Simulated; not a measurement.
System: CdSe, space group Fm-3m (No. 225).

Structure:
```cif
data_structure
_symmetry_space_group_name_H-M 'P 1'
_symmetry_Int_Tables_number 1
_cell_length_a 4.0644
_cell_length_b 4.0644
_cell_length_c 4.0644
_cell_angle_alpha 60.000
_cell_angle_beta 60.000
_cell_angle_gamma 60.000
_cell_volume 47.48
loop_
_atom_site_label
_atom_site_type_symbol
_atom_site_fract_x
_atom_site_fract_y
_atom_site_fract_z
_atom_site_occupancy
Cd1 Cd 0.00000 0.00000 0.00000 1
Se1 Se 0.50000 0.50000 0.50000 1
```

Calculation: plane-wave DFT, no spin polarisation; energies at scaled volumes of the given cell, shape and fractions fixed, counted from the fit's minimum, third-order Birch-Murnaghan fit. Level: r2SCAN.

| setting | value |
| --- | --- |
| k mesh | 8×8×8 |
| occupations | Fermi–Dirac |
| smearing width | 0.05 eV |
| potentials | built-in PAW |
| wave cutoff | 500 eV |
| density cutoff | 2000 eV |

Predict the energy and pressure against volume. The volume takes the values 22.31, 22.79, 23.26, 23.74, 24.21, 24.69, 25.16 Å³/atom.

A third-order Birch–Murnaghan fit gives V0 = 22.97 Å³/atom, B0 = 69.8 GPa and B′ = 4.8. The energy is 4.36 meV/atom at volume 22.31 Å³/atom and 38.14 meV/atom at 25.16 Å³/atom; the lowest computed point is at volume 22.79 Å³/atom (0.33 meV/atom). The pressure falls from 2.18 GPa at volume 22.31 Å³/atom to −5.12 GPa at 25.16 Å³/atom, and changes sign near 22.98 Å³/atom.

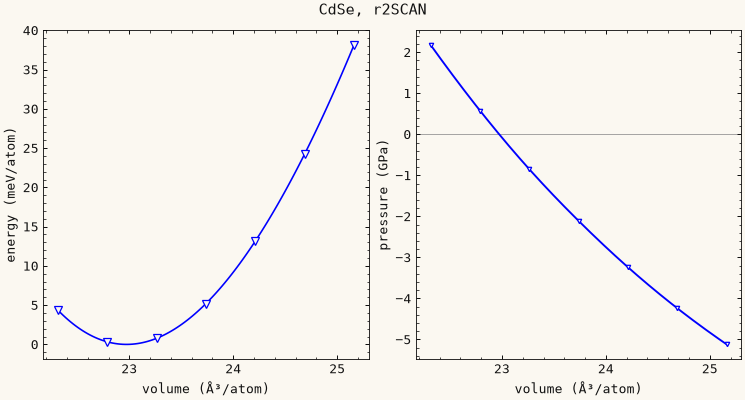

The r2SCAN equation of state behind this (2 atoms in its input) needed 11 s of wall time on 2 threads of Intel Xeon Platinum 8488C (Sapphire Rapids). The host was shared, and the program was a development build.
